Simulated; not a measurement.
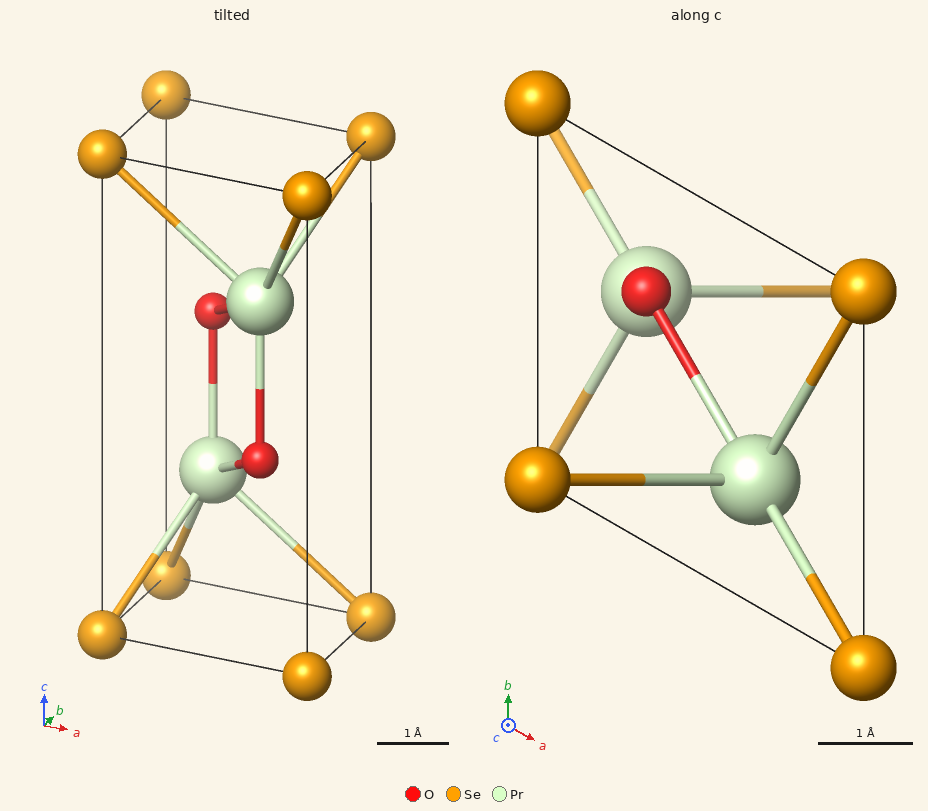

This ball-and-stick model is shown slightly off an axis and along the c axis. The conventional unit cell is outlined; an atom on or near a face, edge or corner is repeated at each equivalent position.

A stick is drawn for O–Pr up to 2.92 Å, Pr–Se up to 3.89 Å (cut-off distances).

Q: Read off the composition.

A: Pr₂SeO₂. The cell holds 2 Pr, 1 Se, 2 O, counting shared atoms by their share.

Q: What are the crystal system and the lattice centring?

A: Primitive hexagonal lattice; the crystal system is trigonal.

Q: Give the space group.

A: P-3m1 (No. 164), with O on 2d, Se on 1a and Pr on 2d.

Q: Structure type?

A: La₂O₂S type.

Q: Describe the bonded network.

A: The bonds build a three-dimensional framework.

Its origin is a structure as deposited in the Crystallography Open Database. Earlier steps of the study may have refined or changed the cell and positions. The program was used for an electronic-structure calculation on it.

The run behind this (5 atoms in its input) took 24 s on 2 threads (processor not recorded). The program was a development build.
